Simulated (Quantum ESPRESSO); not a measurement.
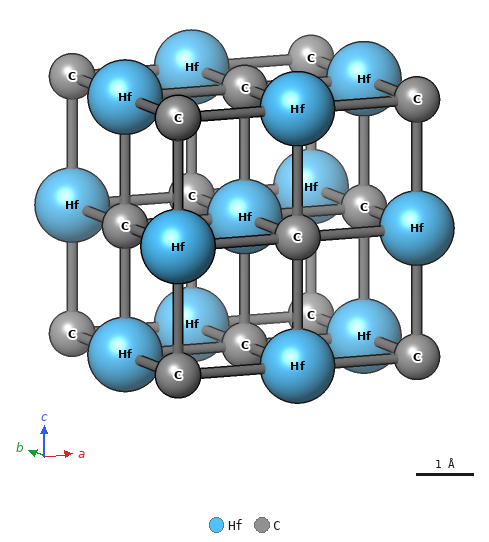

Figure 1. The input geometry (ball-and-stick view of the cell 4 times as large as that of the calculation, set on its symmetry axes, seen slightly off an axis). An atom can appear more than once, as a periodic image. Near neighbours in the periodic cell (some may lie outside the picture): Hf has 6 C at 2.33 Å; C has 6 Hf at 2.33 Å.

## Electronic-structure run of HfC (part 1 of 2)

HfC (Fm-3m, 2 atoms in the cell), computed with Kohn-Sham DFT of a periodic cell, HLE16, SG15 PBE 1.2 (Quantum ESPRESSO 7.5).

The structure derives from an entry of the Crystallography Open Database. The run did not end well.

The input:
```
&CONTROL
  calculation = 'scf'
  prefix = 'pwscf'
  outdir = './tmp'
  pseudo_dir = './pseudo'
  tprnfor = .true.
  tstress = .true.
  disk_io = 'low'
/
&SYSTEM
  ibrav = 0
  nat = 2
  ntyp = 2
  ecutwfc = 88
  nbnd = 22
  input_dft = 'XC-000I-000I-545L-000I-000I-000I'
  occupations = 'smearing'
  smearing = 'fd'
  degauss = 0.00367493
/
&ELECTRONS
  conv_thr = 4d-10
  electron_maxstep = 120
  mixing_beta = 0.5
/
ATOMIC_SPECIES
Hf   178.4900 Hf_ONCV_PBE-1.2.upf
C     12.0110 C_ONCV_PBE-1.2.upf
CELL_PARAMETERS angstrom
   0.0000000000    2.3250000000    2.3250000000
   2.3250000000    0.0000000000    2.3250000000
   2.3250000000    2.3250000000    0.0000000000
ATOMIC_POSITIONS crystal
Hf     0.5000000000    0.5000000000    0.5000000000
C      0.0000000000    0.0000000000    0.0000000000
K_POINTS automatic
10 10 10 0 0 0
```

File bands.in:
```
&CONTROL
  calculation = 'bands'
  prefix = 'pwscf'
  outdir = './tmp'
  pseudo_dir = './pseudo'
  disk_io = 'low'
  verbosity = 'high'
/
&SYSTEM
  ibrav = 0
  nat = 2
  ntyp = 2
  ecutwfc = 88
  nbnd = 22
  input_dft = 'XC-000I-000I-545L-000I-000I-000I'
  occupations = 'smearing'
  smearing = 'fd'
  degauss = 0.00367493
/
&ELECTRONS
  conv_thr = 1d-08
  electron_maxstep = 120
  mixing_beta = 0.5
  diago_full_acc = .true.
  startingwfc = 'random'
/
ATOMIC_SPECIES
Hf   178.4900 Hf_ONCV_PBE-1.2.upf
C     12.0110 C_ONCV_PBE-1.2.upf
CELL_PARAMETERS angstrom
   0.0000000000    2.3250000000    2.3250000000
   2.3250000000    0.0000000000    2.3250000000
   2.3250000000    2.3250000000    0.0000000000
ATOMIC_POSITIONS crystal
Hf     0.5000000000    0.5000000000    0.5000000000
C      0.0000000000    0.0000000000    0.0000000000
K_POINTS crystal
60
 0.0000000000  0.0000000000  0.0000000000 1
 0.0625000000  0.0000000000  0.0625000000 1
 0.1250000000  0.0000000000  0.1250000000 1
 0.1875000000  0.0000000000  0.1875000000 1
 0.2500000000  0.0000000000  0.2500000000 1
 0.3125000000  0.0000000000  0.3125000000 1
 0.3750000000  0.0000000000  0.3750000000 1
 0.4375000000  0.0000000000  0.4375000000 1
 0.5000000000  0.0000000000  0.5000000000 1
 0.5000000000  0.0625000000  0.5625000000 1
 0.5000000000  0.1250000000  0.6250000000 1
 0.5000000000  0.1875000000  0.6875000000 1
 0.5000000000  0.2500000000  0.7500000000 1
 0.4375000000  0.3125000000  0.7500000000 1
 0.3750000000  0.3750000000  0.7500000000 1
 0.3375000000  0.3375000000  0.6750000000 1
 0.3000000000  0.3000000000  0.6000000000 1
 0.2625000000  0.2625000000  0.5250000000 1
 0.2250000000  0.2250000000  0.4500000000 1
 0.1875000000  0.1875000000  0.3750000000 1
 0.1500000000  0.1500000000  0.3000000000 1
 0.1125000000  0.1125000000  0.2250000000 1
 0.0750000000  0.0750000000  0.1500000000 1
 0.0375000000  0.0375000000  0.0750000000 1
 0.0000000000  0.0000000000  0.0000000000 1
 0.0625000000  0.0625000000  0.0625000000 1
 0.1250000000  0.1250000000  0.1250000000 1
 0.1875000000  0.1875000000  0.1875000000 1
 0.2500000000  0.2500000000  0.2500000000 1
 0.3125000000  0.3125000000  0.3125000000 1
 0.3750000000  0.3750000000  0.3750000000 1
 0.4375000000  0.4375000000  0.4375000000 1
 0.5000000000  0.5000000000  0.5000000000 1
 0.5250000000  0.4500000000  0.5250000000 1
 0.5500000000  0.4000000000  0.5500000000 1
 0.5750000000  0.3500000000  0.5750000000 1
 0.6000000000  0.3000000000  0.6000000000 1
 0.6250000000  0.2500000000  0.6250000000 1
 0.5833333333  0.2500000000  0.6666666667 1
 0.5416666667  0.2500000000  0.7083333333 1
 0.5000000000  0.2500000000  0.7500000000 1
 0.5000000000  0.2857142857  0.7142857143 1
 0.5000000000  0.3214285714  0.6785714286 1
 0.5000000000  0.3571428571  0.6428571429 1
 0.5000000000  0.3928571429  0.6071428571 1
 0.5000000000  0.4285714286  0.5714285714 1
 0.5000000000  0.4642857143  0.5357142857 1
 0.5000000000  0.5000000000  0.5000000000 1
 0.4821428571  0.4821428571  0.5357142857 1
 0.4642857143  0.4642857143  0.5714285714 1
 0.4464285714  0.4464285714  0.6071428571 1
 0.4285714286  0.4285714286  0.6428571429 1
 0.4107142857  0.4107142857  0.6785714286 1
 0.3928571429  0.3928571429  0.7142857143 1
 0.3750000000  0.3750000000  0.7500000000 1
 0.6250000000  0.2500000000  0.6250000000 1
 0.5937500000  0.1875000000  0.5937500000 1
 0.5625000000  0.1250000000  0.5625000000 1
 0.5312500000  0.0625000000  0.5312500000 1
 0.5000000000  0.0000000000  0.5000000000 1
```

Run on 1 thread of Arm Neoverse V2, 24 GiB of memory available, shared host.

Command:
```bash
OMP_NUM_THREADS=1 pw.x -in pw.in > pw.out
OMP_NUM_THREADS=1 pw.x -in bands.in > bands.out
```

Log:
```
This program is part of the open-source Quantum ESPRESSO suite
     for quantum simulation of materials; please cite
         "P. Giannozzi et al., J. Phys.:Condens. Matter 21 395502 (2009);
         "P. Giannozzi et al., J. Phys.:Condens. Matter 29 465901 (2017);
         "P. Giannozzi et al., J. Chem. Phys. 152 154105 (2020);
          URL
     in publications or presentations arising from this work. More details at

     IMPORTANT: XC functional enforced from input :
     Exchange-correlation= XC-000I-000I-545L-000I-000I-000I
                           (   0   0   0 545   0   0   0)
     Any further DFT definition will be discarded
     Please, verify this is what you really want

     Message from routine setup:
     using ibrav=0 with symmetry is DISCOURAGED, use correct ibrav instead

     G-vector sticks info
     --------------------
     sticks:   dense  smooth     PW     G-vecs:    dense   smooth      PW
     Sum         931     931    283                18907    18907    3119

     Using Slab Decomposition

     bravais-lattice index     =            0
     lattice parameter (alat)  =       6.2135  a.u.
     unit-cell volume          =     169.6272 (a.u.)^3
     number of atoms/cell      =            2
     number of atomic types    =            2
     number of electrons       =        30.00
     number of Kohn-Sham states=           22
     kinetic-energy cutoff     =      88.0000  Ry
     charge density cutoff     =     352.0000  Ry
     scf convergence threshold =      4.0E-10
     mixing beta               =       0.5000
     number of iterations used =            8  plain     mixing
     Exchange-correlation= XC-000I-000I-545L-000I-000I-000I
                           (   0   0   0 545   0   0   0)

     celldm(1)=   6.213507  celldm(2)=   0.000000  celldm(3)=   0.000000
     celldm(4)=   0.000000  celldm(5)=   0.000000  celldm(6)=   0.000000

     crystal axes: (cart. coord. in units of alat)
               a(1) = (   0.000000   0.707107   0.707107 )
               a(2) = (   0.707107   0.000000   0.707107 )
               a(3) = (   0.707107   0.707107   0.000000 )

     reciprocal axes: (cart. coord. in units 2 pi/alat)
               b(1) = ( -0.707107  0.707107  0.707107 )
               b(2) = (  0.707107 -0.707107  0.707107 )
               b(3) = (  0.707107  0.707107 -0.707107 )

     PseudoPot. # 1 for Hf read from file:
     Hf_ONCV_PBE-1.2.upf
     Pseudo is Norm-conserving, Zval = 26.0
     Generated using ONCVPSP code by D. R. Hamann
     Using radial grid of  602 points,  8 beta functions with:
                l(1) =   0
                l(2) =   0
                l(3) =   1
                l(4) =   1
                l(5) =   2
                l(6) =   2
                l(7) =   3
                l(8) =   3

     PseudoPot. # 2 for C  read from file:
     C_ONCV_PBE-1.2.upf
     Pseudo is Norm-conserving, Zval =  4.0
     Generated using ONCVPSP code by D. R. Hamann
     Using radial grid of  602 points,  4 beta functions with:
                l(1) =   0
                l(2) =   0
                l(3) =   1
                l(4) =   1

     atomic species   valence    mass     pseudopotential
     Hf               26.00   178.49000     Hf( 1.00)
     C                 4.00    12.01100     C ( 1.00)

     48 Sym. Ops., with inversion, found

   Cartesian axes

     site n.     atom                  positions (alat units)
         1        Hf     tau(   1) = (   0.7071068   0.7071068   0.7071068  )
         2        C      tau(   2) = (   0.0000000   0.0000000   0.0000000  )

     number of k points=    47  Fermi-Dirac smearing, width (Ry)=  0.0037
                       cart. coord. in units 2pi/alat
        k(    1) = (   0.0000000   0.0000000   0.0000000), wk =   0.0020000
        k(    2) = (   0.0707107   0.0707107  -0.0707107), wk =   0.0160000
        k(    3) = (   0.1414214   0.1414214  -0.1414214), wk =   0.0160000
        k(    4) = (   0.2121320   0.2121320  -0.2121320), wk =   0.0160000
        k(    5) = (   0.2828427   0.2828427  -0.2828427), wk =   0.0160000
        k(    6) = (  -0.3535534  -0.3535534   0.3535534), wk =   0.0080000
        k(    7) = (   0.1414214  -0.0000000   0.0000000), wk =   0.0120000
        k(    8) = (   0.2121320   0.0707107  -0.0707107), wk =   0.0480000
        k(    9) = (   0.2828427   0.1414214  -0.1414214), wk =   0.0480000
        k(   10) = (   0.3535534   0.2121320  -0.2121320), wk =   0.0480000
        k(   11) = (  -0.2828427  -0.4242641   0.4242641), wk =   0.0480000
        k(   12) = (  -0.2121320  -0.3535534   0.3535534), wk =   0.0480000
        k(   13) = (  -0.1414214  -0.2828427   0.2828427), wk =   0.0480000
        k(   14) = (  -0.0707107  -0.2121320   0.2121320), wk =   0.0480000
        k(   15) = (   0.0000000  -0.1414214   0.1414214), wk =   0.0240000
        k(   16) = (   0.2828427  -0.0000000   0.0000000), wk =   0.0120000
        k(   17) = (   0.3535534   0.0707107  -0.0707107), wk =   0.0480000
        k(   18) = (   0.4242641   0.1414214  -0.1414214), wk =   0.0480000
        k(   19) = (  -0.2121320  -0.4949747   0.4949747), wk =   0.0480000
        k(   20) = (  -0.1414214  -0.4242641   0.4242641), wk =   0.0480000
        k(   21) = (  -0.0707107  -0.3535534   0.3535534), wk =   0.0480000
        k(   22) = (   0.0000000  -0.2828427   0.2828427), wk =   0.0240000
        k(   23) = (   0.4242641   0.0000000  -0.0000000), wk =   0.0120000
        k(   24) = (   0.4949747   0.0707107  -0.0707107), wk =   0.0480000
        k(   25) = (  -0.1414214  -0.5656854   0.5656854), wk =   0.0480000
        k(   26) = (  -0.0707107  -0.4949747   0.4949747), wk =   0.0480000
        k(   27) = (  -0.0000000  -0.4242641   0.4242641), wk =   0.0240000
        k(   28) = (   0.5656854  -0.0000000   0.0000000), wk =   0.0120000
        k(   29) = (  -0.0707107  -0.6363961   0.6363961), wk =   0.0480000
        k(   30) = (   0.0000000  -0.5656854   0.5656854), wk =   0.0240000
        k(   31) = (  -0.7071068   0.0000000   0.0000000), wk =   0.0060000
        k(   32) = (   0.2828427   0.1414214   0.0000000), wk =   0.0480000
        k(   33) = (   0.3535534   0.2121320  -0.0707107), wk =   0.0960000
        k(   34) = (  -0.2828427  -0.4242641   0.5656854), wk =   0.0960000
        k(   35) = (  -0.2121320  -0.3535534   0.4949747), wk =   0.0480000
        k(   36) = (   0.4242641   0.1414214  -0.0000000), wk =   0.0480000
        k(   37) = (  -0.2121320  -0.4949747   0.6363961), wk =   0.0960000
        k(   38) = (  -0.1414214  -0.4242641   0.5656854), wk =   0.0960000
        k(   39) = (  -0.0707107  -0.3535534   0.4949747), wk =   0.0960000
        k(   40) = (   0.0000000  -0.2828427   0.4242641), wk =   0.0480000
        k(   41) = (  -0.1414214  -0.5656854   0.7071068), wk =   0.0480000
        k(   42) = (  -0.0707107  -0.4949747   0.6363961), wk =   0.0960000
        k(   43) = (   0.0000000  -0.4242641   0.5656854), wk =   0.0480000
        k(   44) = (  -0.7071068   0.1414214   0.0000000), wk =   0.0240000
        k(   45) = (  -0.1414214  -0.4242641   0.7071068), wk =   0.0480000
        k(   46) = (  -0.0707107  -0.3535534   0.6363961), wk =   0.0480000
        k(   47) = (  -0.7071068   0.2828427   0.0000000), wk =   0.0240000

     Dense  grid:    18907 G-vectors     FFT dimensions: (  40,  40,  40)

     WARNING: libxc functional with ID  545 depends
      on external parameters: check the user_guide of
      QE if you need to modify them or to check their
      default values.

     Initial potential from superposition of free atoms

     starting charge      29.8715, renormalised to      30.0000
     Starting wfcs are random

     Self-consistent Calculation

     iteration #  1     ecut=    88.00 Ry     beta= 0.50
     Davidson diagonalization with overlap
     ethr =  1.00E-02,  avg # of iterations = 10.5

     total energy              =    -468.84943664 Ry
     estimated scf accuracy    <       0.65059376 Ry

     iteration #  2     ecut=    88.00 Ry     beta= 0.50
     Davidson diagonalization with overlap
     ethr =  2.17E-03,  avg # of iterations =  2.0

     total energy              =    -469.00066775 Ry
     estimated scf accuracy    <       0.29033852 Ry

     iteration #  3     ecut=    88.00 Ry     beta= 0.50
     Davidson diagonalization with overlap
     ethr =  9.68E-04,  avg # of iterations =  1.5

     total energy              =    -469.05632015 Ry
     estimated scf accuracy    <       0.00573011 Ry

     iteration #  4     ecut=    88.00 Ry     beta= 0.50
     Davidson diagonalization with overlap
     ethr =  1.91E-05,  avg # of iterations =  3.1

     total energy              =    -469.05732641 Ry
     estimated scf accuracy    <       0.00042071 Ry

     iteration #  5     ecut=    88.00 Ry     beta= 0.50
     Davidson diagonalization with overlap
     ethr =  1.40E-06,  avg # of iterations =  3.0

     total energy              =    -469.05741835 Ry
     estimated scf accuracy    <       0.00004156 Ry

     iteration #  6     ecut=    88.00 Ry     beta= 0.50
     Davidson diagonalization with overlap
     ethr =  1.39E-07,  avg # of iterations =  2.0

     total energy              =    -469.05742694 Ry
     estimated scf accuracy    <       0.00000087 Ry

     iteration #  7     ecut=    88.00 Ry     beta= 0.50
     Davidson diagonalization with overlap
     ethr =  2.89E-09,  avg # of iterations =  3.1

     total energy              =    -469.05742720 Ry
     estimated scf accuracy    <       0.00000082 Ry

     iteration #  8     ecut=    88.00 Ry     beta= 0.50
     Davidson diagonalization with overlap
     ethr =  2.75E-09,  avg # of iterations =  2.0

     total energy              =    -469.05742724 Ry
     estimated scf accuracy    <       0.00000007 Ry

     iteration #  9     ecut=    88.00 Ry     beta= 0.50
     Davidson diagonalization with overlap
     ethr =  2.24E-10,  avg # of iterations =  2.0

     total energy              =    -469.05742725 Ry
     estimated scf accuracy    <          3.2E-09 Ry

     iteration # 10     ecut=    88.00 Ry     beta= 0.50
     Davidson diagonalization with overlap
     ethr =  1.07E-11,  avg # of iterations =  2.3

     End of self-consistent calculation

          k = 0.0000 0.0000 0.0000 (  2421 PWs)   bands (ev):

   -42.9901 -10.9718 -10.9718 -10.9718   6.8687   7.0005   7.0005   7.0005
     7.0195   7.0195   7.0195   8.7803  21.7971  21.7971  21.7971  22.2129
    22.2129  22.2129  23.7711  23.7711  28.0402  32.5505

          k = 0.0707 0.0707-0.0707 (  2373 PWs)   bands (ev):

   -42.9871 -11.0223 -10.9769 -10.9769   6.8709   6.9972   6.9972   7.0006
     7.0152   7.0231   7.0231   9.0079  20.5268  20.7949  20.7949  22.5671
    22.5671  22.9579  24.8889  24.8889  28.5364  33.1389

          k = 0.1414 0.1414-0.1414 (  2361 PWs)   bands (ev):

   -42.9793 -11.1523 -10.9903 -10.9903   6.8768   6.9887   6.9887   7.0010
     7.0060   7.0325   7.0325   9.6457  18.8333  19.5647  19.5647  23.2312
    23.2312  23.5418  26.7947  26.7947  29.5775  34.4206

          k = 0.2121 0.2121-0.2121 (  2367 PWs)   bands (ev):
```

The HLE16 band structure behind this (2 atoms in its input) was stopped at its time limit after 64 s of wall time on one thread of Arm Neoverse V2. The machine was shared with other jobs.
